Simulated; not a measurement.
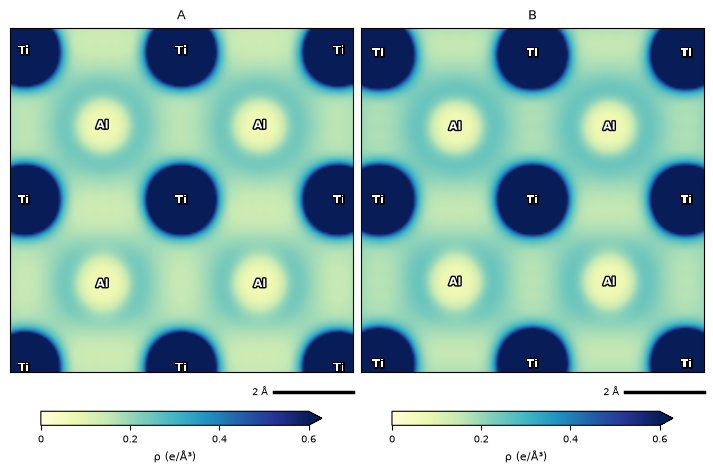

Ti3Al5. The valence pseudo-density of two cells that differ in size, on the (100) plane of each (indices in the axes of the calculation cell), at one length scale and on one colour scale: A has 15.7 Å³ an atom and B 14.7.

Space group Pmmm; a cell that goes back to a database of computed crystals (as listed there, or changed since), not necessarily the ambient phase; computed without spin polarisation.

The calculation used DFT PBEsol, scalar-relativistic, plane waves, PAW.

The density is the valence pseudo-density of a PAW calculation; it isn't the true density close to the nuclei.

The larger cell:

```
Ti Al
1.0
     3.88544    0.00000    0.00000
     0.00000    4.00179    0.00000
     0.00000    0.00000    8.05244
Ti Al
3 5
Direct
  0.00000 0.50000 0.26461
  0.00000 0.50000 0.73539
  0.50000 0.50000 0.00000
  0.00000 0.00000 0.00000
  0.00000 0.00000 0.50000
  0.50000 0.50000 0.50000
  0.50000 0.00000 0.24170
  0.50000 0.00000 0.75830
```

The smaller cell: a = 3.809 Å, b = 3.915 Å, c = 7.892 Å, α = 90.00°, β = 90.00°, γ = 90.00°.

### What changes from the larger cell to the smaller?

From the larger cell to the smaller, one Ti–Al contact goes from 2.76 to 2.70 Å, and the density at its midpoint from 0.22 to 0.23 e/Å³; the pressure goes from 0.0 to 8 GPa.

Wall time of the runs with 8 atoms in the input: PBEsol fixed-volume relaxation, 32 s; PBEsol single point, 60 s. They ran on 2 threads of Intel Xeon 6975P-C (Granite Rapids). The times give a sense of scale, and aren't a controlled comparison. The hosts were shared, so the times are rough. The program was a development build.
